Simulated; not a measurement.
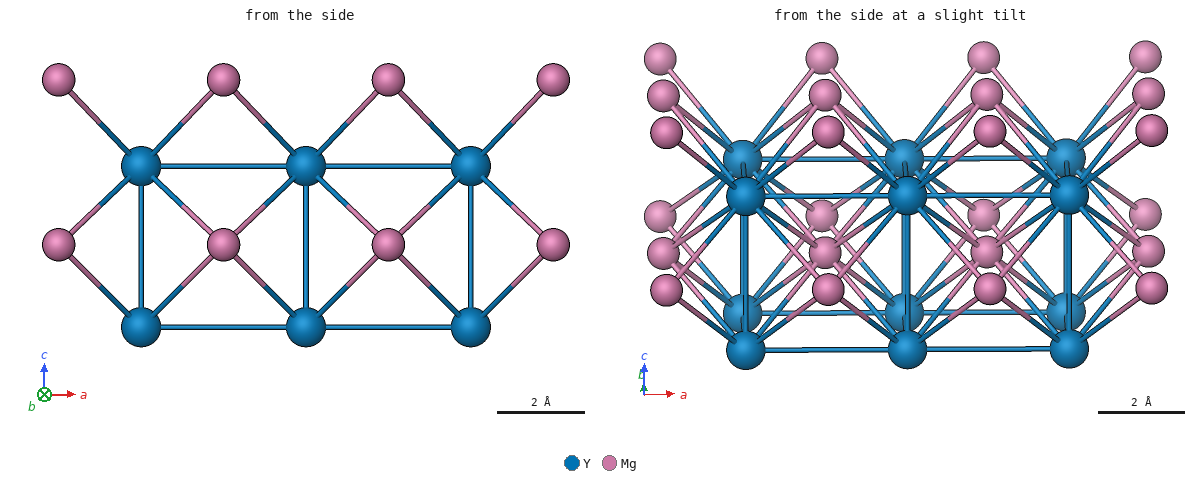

A ball-and-stick picture of a periodic slab, seen from the side and from the side at a slight tilt. The surface normal points up in side views; the vacuum is left out. 3×2 cells are drawn in the plane, with atoms at the edges repeated.

The cell holds 2 Y, 2 Mg. The slab was cut from bulk YMg (Pm-3m).

Question: Which atoms form the outer planes?

Answer: The top face ends in Mg, the bottom face in Y. The faces differ, so the slab can carry a dipole.

Question: Give the thickness from the bottom atom to the top atom.

Answer: About 6 Å from the lowest to the highest atom.

Question: What is the order of the atomic planes, starting from the top?

Answer: Four planes: Mg / Y / Mg / Y.

Question: Index the surface.

Answer: (1 0 0).

Computational set-up: unnamed code, DFT PBE, scalar-relativistic, plane waves, PAW, a 420 eV plane-wave basis, Brillouin-zone sampling on an 8×8×1 mesh, Gaussian smearing of 0.1 eV, no spin polarisation.

Question: Work functions?

Answer: 3.46 eV at the top and 2.86 eV at the bottom.

The initial geometry was a structure based on an entry of the Crystallography Open Database, from which, or from its relaxed cell, a slab was cut. The atoms were relaxed in a fixed cell with DFT PBE, scalar-relativistic, plane waves, PAW, but for two held in place.

Cost: a run of the PBE relaxation behind this (4 atoms in its input) took 29 s (wall time) on one thread (processor not recorded). The program was a development build.
